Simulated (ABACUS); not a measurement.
## Geometry relaxation, with input and output: Si (part 2 of 2)

Si (2 atoms in the cell); Kohn-Sham DFT of a periodic cell, r2SCAN, SG15 ONCV 1.2 PBE, no spin polarisation (ABACUS 3.10.1); cutoff 1360.57 eV, 6×6×6 k-mesh, fermi-dirac of 0.05 eV. The structure derives from a Materials Project entry.

Geometry of the input (Å; fractional positions):
```
0.0000  2.7219  2.7219
2.7219  0.0000  2.7219
2.7219  2.7219  0.0000
Si 0.5000  0.5000  0.5000
Si 0.7500  0.7500  0.7500
```

What the program printed, continued
```
----------------------------------------------------------
     Energy           Rydberg                 eV
----------------------------------------------------------
 E_KohnSham     -15.7533633815       -214.3355046528
 E_Harris       -15.7533700167       -214.3355949297
 E_Fermi        0.4798501085         6.5286956622
----------------------------------------------------------

 LCAO ALGORITHM --------------- ION=   1  ELEC=   7--------------------------------

 Density error is 1.6310146643e-06
----------------------------------------------------------
     Energy           Rydberg                 eV
----------------------------------------------------------
 E_KohnSham     -15.7533633815       -214.3355046534
 E_Harris       -15.7533606557       -214.3354675667
 E_Fermi        0.4798474232         6.5286591267
----------------------------------------------------------

 LCAO ALGORITHM --------------- ION=   1  ELEC=   8--------------------------------

 Density error is 9.86761772796e-08
----------------------------------------------------------
     Energy           Rydberg                 eV
----------------------------------------------------------
 E_KohnSham     -15.7533633815       -214.3355046533
 E_KS(sigma->0) -15.7533631391       -214.3355013554
 E_Harris       -15.7533635951       -214.3355075589
 E_band         0.4428687629         6.0255386414
 E_one_elec     4.7098506943         64.0808061712
 E_Hartree      1.1012003824         14.9825998410
 E_xc           -4.8077549639        -65.4128620973
 E_Ewald        -16.7566590095       -227.9860419724
 E_entropy(-TS) -0.0000004848        -0.0000065959
 E_descf        0.0000000000         0.0000000000
 E_exx          0.0000000000         0.0000000000
 E_Fermi        0.4798477879         6.5286640883
----------------------------------------------------------

 charge density convergence is achieved
 final etot is -214.33550465 eV
 EFERMI = 6.5286640883 eV

 STATE ENERGY(eV) AND OCCUPATIONS    NSPIN == 1
[... levels at 16 further k points ...]

 correction force for each atom along direction 1 is 1.20667e-14
 correction force for each atom along direction 2 is 1.05818e-14
 correction force for each atom along direction 3 is 2.22600e-14
------------------------------------------------------------------------------------------
 TOTAL-FORCE (eV/Angstrom)
------------------------------------------------------------------------------------------
                       Si1         0.0000000000         0.0000000000         0.0000000000
                       Si2         0.0000000000         0.0000000000         0.0000000000
------------------------------------------------------------------------------------------

----------------------------------------------------------------
 TOTAL-STRESS (KBAR)
----------------------------------------------------------------
        19.3054879167         0.0000000000         0.0000000000
         0.0000000000        19.3054879167         0.0000000000
         0.0000000000         0.0000000000        19.3054879167
----------------------------------------------------------------
 TOTAL-PRESSURE: 19.305488 KBAR

 Largest gradient in force is 0.000000 eV/A.
 Threshold is 0.010000 eV/A.

 Largest gradient in stress is 19.305488 kbar.
 Threshold is 1.000000 kbar.

 Relaxation is not converged yet!
DIRECT COORDINATES
    atom                   x                   y                   z     mag                  vx                  vy                  vz
taud_Si1            0.5000000000        0.5000000000        0.5000000000  0.0000        0.0000000000        0.0000000000        0.0000000000
taud_Si2            0.7500000000        0.7500000000        0.7500000000  0.0000        0.0000000000        0.0000000000        0.0000000000

                          Volume (Bohr^3) = 282.197276
                             Volume (A^3) = 41.817272

 Lattice vectors: (Cartesian coordinate: in unit of a_0)
            +0.000000           +2.754918           +2.754918
            +2.754918           +0.000000           +2.754918
            +2.754918           +2.754918           +0.000000
 Reciprocal vectors: (Cartesian coordinate: in unit of 2 pi/a_0)
            -0.181494           +0.181494           +0.181494
            +0.181494           -0.181494           +0.181494
            +0.181494           +0.181494           -0.181494

 -------------------------------------------
 STEP OF RELAXATION : 2
 -------------------------------------------

[... set-up of the moved cell ...]

 LCAO ALGORITHM --------------- ION=   2  ELEC=   1--------------------------------

 Density error is 0.003137881618
----------------------------------------------------------
     Energy           Rydberg                 eV
----------------------------------------------------------
 E_KohnSham     -15.7534512062       -214.3366995686
 E_Harris       -15.7747396537       -214.6263437570
 E_Fermi        0.4554069459         6.1961293726
----------------------------------------------------------

[... 5 further cycles ...]
 LCAO ALGORITHM --------------- ION=   2  ELEC=   7--------------------------------

 Density error is 0.000000015682
----------------------------------------------------------
     Energy           Rydberg                 eV
----------------------------------------------------------
 E_KohnSham     -15.7534837362       -214.3371421632
 E_KS(sigma->0) -15.7534835977       -214.3371402777
 E_Harris       -15.7534837040       -214.3371417242
 E_band         0.2879689640         3.9180187570
 E_one_elec     4.4383817469         60.3872816575
 E_Hartree      1.1336670869         15.4243320172
 E_xc           -4.7700030309        -64.8992206977
 E_Ewald        -16.5555292620       -225.2495313692
 E_entropy(-TS) -0.0000002772        -0.0000037710
 E_descf        0.0000000000         0.0000000000
 E_exx          0.0000000000         0.0000000000
 E_Fermi        0.4546870475         6.1863346533
----------------------------------------------------------

 charge density convergence is achieved
 final etot is -214.33714216319 eV
 EFERMI = 6.18633465331 eV

 STATE ENERGY(eV) AND OCCUPATIONS    NSPIN == 1
[... levels at 16 further k points ...]

 correction force for each atom along direction 1 is -0.000000
 correction force for each atom along direction 2 is -0.000000
 correction force for each atom along direction 3 is -0.000000
------------------------------------------------------------------------------------------
 TOTAL-FORCE (eV/Angstrom)
------------------------------------------------------------------------------------------
                       Si1         0.0000000000         0.0000000000         0.0000000000
                       Si2         0.0000000000         0.0000000000         0.0000000000
------------------------------------------------------------------------------------------

----------------------------------------------------------------
 TOTAL-STRESS (KBAR)
----------------------------------------------------------------
       -14.7306497600        -0.0000000000         0.0000000000
        -0.0000000000       -14.7306497600         0.0000000000
         0.0000000000         0.0000000000       -14.7306497600
----------------------------------------------------------------
 TOTAL-PRESSURE: -14.730650 KBAR

 Largest gradient in force is 0.000000 eV/A.
 Threshold is 0.010000 eV/A.

 Largest gradient in stress is 14.730650 kbar.
 Threshold is 1.000000 kbar.

 Relaxation is not converged yet!
DIRECT COORDINATES
    atom                   x                   y                   z     mag                  vx                  vy                  vz
taud_Si1            0.5000000000        0.5000000000        0.5000000000  0.0000        0.0000000000        0.0000000000        0.0000000000
taud_Si2            0.7500000000        0.7500000000        0.7500000000  0.0000        0.0000000000        0.0000000000        0.0000000000

                          Volume (Bohr^3) = 277.632858
                             Volume (A^3) = 41.140896

 Lattice vectors: (Cartesian coordinate: in unit of a_0)
            +0.000000           +2.739984           +2.739984
            +2.739984           +0.000000           +2.739984
            +2.739984           +2.739984           +0.000000
 Reciprocal vectors: (Cartesian coordinate: in unit of 2 pi/a_0)
            -0.182483           +0.182483           +0.182483
            +0.182483           -0.182483           +0.182483
            +0.182483           +0.182483           -0.182483

 -------------------------------------------
 STEP OF RELAXATION : 3
 -------------------------------------------

[... set-up of the moved cell ...]

 LCAO ALGORITHM --------------- ION=   3  ELEC=   1--------------------------------

 Density error is 0.005002959489
----------------------------------------------------------
     Energy           Rydberg                 eV
----------------------------------------------------------
 E_KohnSham     -15.7537086633       -214.3402024533
 E_Harris       -15.7368068960       -214.1102421111
 E_Fermi        0.4645985413         6.3211874441
----------------------------------------------------------

[... 5 further cycles ...]
 LCAO ALGORITHM --------------- ION=   3  ELEC=   7--------------------------------

 Density error is 0.000000012445
----------------------------------------------------------
     Energy           Rydberg                 eV
----------------------------------------------------------
 E_KohnSham     -15.7537160476       -214.3403029216
 E_KS(sigma->0) -15.7537158703       -214.3403005092
 E_Harris       -15.7537160392       -214.3403028074
 E_band         0.3571024427         4.8586279905
 E_one_elec     4.5599511316         62.0413179913
 E_Hartree      1.1190152684         15.2249837992
 E_xc           -4.7869185851        -65.1293686194
 E_Ewald        -16.6457635079       -226.4772312680
 E_entropy(-TS) -0.0000003546        -0.0000048247
 E_descf        0.0000000000         0.0000000000
 E_exx          0.0000000000         0.0000000000
 E_Fermi        0.4659206896         6.3391761949
----------------------------------------------------------

 charge density convergence is achieved
 final etot is -214.34030292160 eV
 EFERMI = 6.33917619495 eV

 STATE ENERGY(eV) AND OCCUPATIONS    NSPIN == 1
 1/16 kpoint (Cartesian) = 0.00000 0.00000 0.00000 (1168 pws)
       1      -6.548996       0.009259
       2       5.904884       0.009258
       3       5.904884       0.009258
       4       5.904884       0.009258
       5       8.612707       0.000000
       6       8.612707       0.000000
       7       8.612707       0.000000
       8       9.343118       0.000000

 2/16 kpoint (Cartesian) = 0.03041 0.03041 0.03041 (1150 pws)
       1      -6.189140       0.074074
       2       3.391600       0.074074
       3       5.434572       0.074074
       4       5.434572       0.074074
       5       8.373933       0.000000
       6       9.294771       0.000000
       7       9.294771       0.000000
       8      11.687060       0.000000

 3/16 kpoint (Cartesian) = 0.06083 0.06083 0.06083 (1142 pws)
       1      -5.174909       0.074074
       2       0.322591       0.074074
       3       4.854357       0.074074
       4       4.854357       0.074074
       5       7.739209       0.000000
       6       9.646014       0.000000
       7       9.646014       0.000000
       8      14.639656       0.000000

 4/16 kpoint (Cartesian) = 0.09124 0.09124 0.09124 (1133 pws)
       1      -4.214928       0.037037
       2      -1.349201       0.037037
       3       4.642067       0.037037
       4       4.642067       0.037037
       5       7.497389       0.000000
       6       9.485670       0.000000
       7       9.485670       0.000000
       8      15.292275       0.000000

 5/16 kpoint (Cartesian) = 0.00000 0.00000 0.06083 (1147 pws)
       1      -6.056599       0.055556
       2       3.697664       0.055556
       3       4.668233       0.055556
       4       4.668233       0.055556
       5       7.785247       0.000000
       6      10.498389       0.000000
       7      10.498389       0.000000
       8      10.663632       0.000000

 6/16 kpoint (Cartesian) = 0.03041 0.03041 0.09124 (1143 pws)
       1      -5.244498       0.222222
       2       1.217130       0.222222
       3       3.833017       0.222222
       4       4.088324       0.222222
       5       8.084070       0.000000
       6      10.283057       0.000000
       7      10.966940       0.000000
       8      11.282465       0.000000

[... levels at 10 further k points ...]

 correction force for each atom along direction 1 is -0.000000
 correction force for each atom along direction 2 is -0.000000
 correction force for each atom along direction 3 is -0.000000
------------------------------------------------------------------------------------------
 TOTAL-FORCE (eV/Angstrom)
------------------------------------------------------------------------------------------
                       Si1         0.0000000000         0.0000000000         0.0000000000
                       Si2         0.0000000000         0.0000000000         0.0000000000
------------------------------------------------------------------------------------------

----------------------------------------------------------------
 TOTAL-STRESS (KBAR)
----------------------------------------------------------------
        -0.0330678217        -0.0000000000         0.0000000000
        -0.0000000000        -0.0330678217         0.0000000000
        -0.0000000000         0.0000000000        -0.0330678217
----------------------------------------------------------------
 TOTAL-PRESSURE: -0.033068 KBAR

 Largest gradient in force is 0.000000 eV/A.
 Threshold is 0.010000 eV/A.

 Largest gradient in stress is 0.033068 kbar.
 Threshold is 1.000000 kbar.

 Relaxation is converged!

 --------------------------------------------
 !FINAL_ETOT_IS -214.3403029215955087 eV
 --------------------------------------------
```

File mulliken.txt
```
 2
CALCULATE THE MULLIkEN ANALYSIS FOR EACH ATOM
 Total charge:	8
Decomposed Mulliken populations
0                             Zeta of Si              Spin 1
s                                      0              1.4705
s                                      1              0.0198
SUM OVER M+Zeta                                       1.4903

pz                                     0              0.7285
px                                     0              0.7670
py                                     0              0.8060
SUM OVER M                                            2.3014
pz                                     1             -0.0317
px                                     1             -0.0159
py                                     1             -0.0115
SUM OVER M                                           -0.0592
SUM OVER M+Zeta                                       2.2423

dz^2                                   0              0.0478
dxz                                    0              0.0634
dyz                                    0              0.0526
dx^2-y^2                               0              0.0208
dxy                                    0              0.0829
SUM OVER M                                            0.2675
SUM OVER M+Zeta                                       0.2675

SUM OVER M+Zeta+L                                     4.0000

Total Charge on atom:                 Si              4.0000


1                             Zeta of Si              Spin 1
s                                      0              1.4705
s                                      1              0.0198
SUM OVER M+Zeta                                       1.4903

pz                                     0              0.7285
px                                     0              0.7670
py                                     0              0.8060
SUM OVER M                                            2.3014
pz                                     1             -0.0317
px                                     1             -0.0159
py                                     1             -0.0115
SUM OVER M                                           -0.0592
SUM OVER M+Zeta                                       2.2423

dz^2                                   0              0.0478
dxz                                    0              0.0634
dyz                                    0              0.0526
dx^2-y^2                               0              0.0208
dxy                                    0              0.0829
SUM OVER M                                            0.2675
SUM OVER M+Zeta                                       0.2675

SUM OVER M+Zeta+L                                     4.0000

Total Charge on atom:                 Si              4.0000
```

Trajectory as extended XYZ (Å, eV, eV/Å), 3 frames, from step=0 to step=2
```
2
Lattice="0.0000 2.7219 2.7219 2.7219 0.0000 2.7219 2.7219 2.7219 0.0000" Properties=species:S:1:pos:R:3:forces:R:3 step=0 energy=-214.33550 pressure_GPa=1.93
Si    2.7219    2.7219    2.7219    0.0000   0.0000   0.0000
Si    4.0828    4.0828    4.0828    0.0000   0.0000   0.0000
2
Lattice="0.0000 2.7549 2.7549 2.7549 0.0000 2.7549 2.7549 2.7549 0.0000" Properties=species:S:1:pos:R:3:forces:R:3 step=1 energy=-214.33714 pressure_GPa=-1.47
Si    2.7549    2.7549    2.7549    0.0000   0.0000   0.0000
Si    4.1324    4.1324    4.1324    0.0000   0.0000   0.0000
2
Lattice="0.0000 2.7400 2.7400 2.7400 0.0000 2.7400 2.7400 2.7400 0.0000" Properties=species:S:1:pos:R:3:forces:R:3 step=2 energy=-214.34030 pressure_GPa=-0.00
Si    2.7400    2.7400    2.7400    0.0000   0.0000   0.0000
Si    4.1100    4.1100    4.1100    0.0000   0.0000   0.0000
```

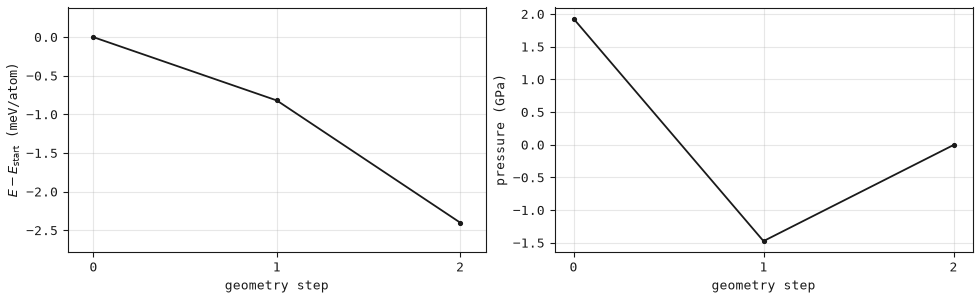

**Figure 1.** Progress of the relaxation, step by step (steps are counted from 0).

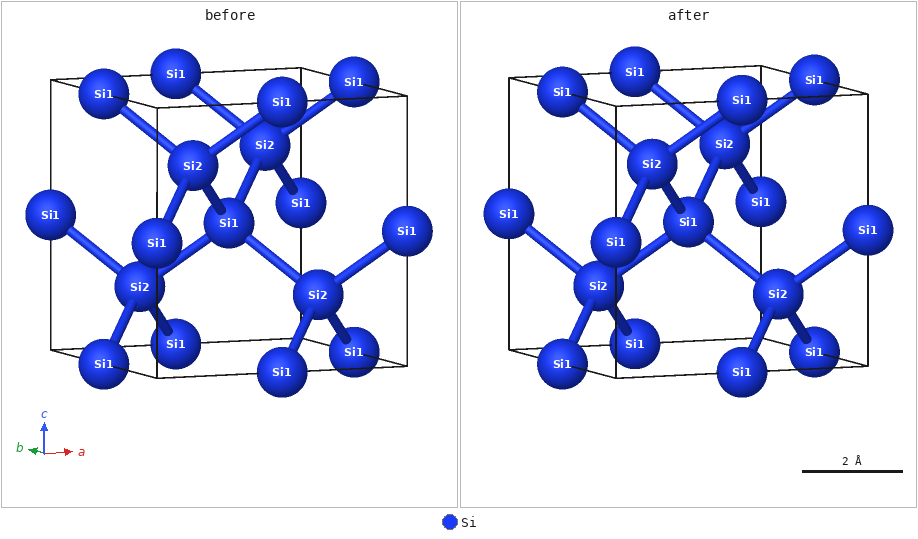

**Figure 2.** Before (left) and after (right) the relaxation, at one scale (ball-and-stick view of the cell 4 times as large as that of the calculation, set on its symmetry axes, seen slightly off an axis). The atoms keep their places relative to the cell (all moves are under 0.005 Å). Cell: a = b = c 5.444 → 5.480 Å (+0.7 %). Volume +2.0 %. Among the contacts that change: Si1–Si2 2.357 → 2.373 Å. The space group stays Fd-3m (No. 227). The energy falls by 2.4 meV per atom in 2 geometry steps. All forces vanish by symmetry, so only the cell relaxes. Pressure: 1.93 GPa at the start and 0.00 GPa at the end. (Atoms are counted from 1 in the order of the input.)
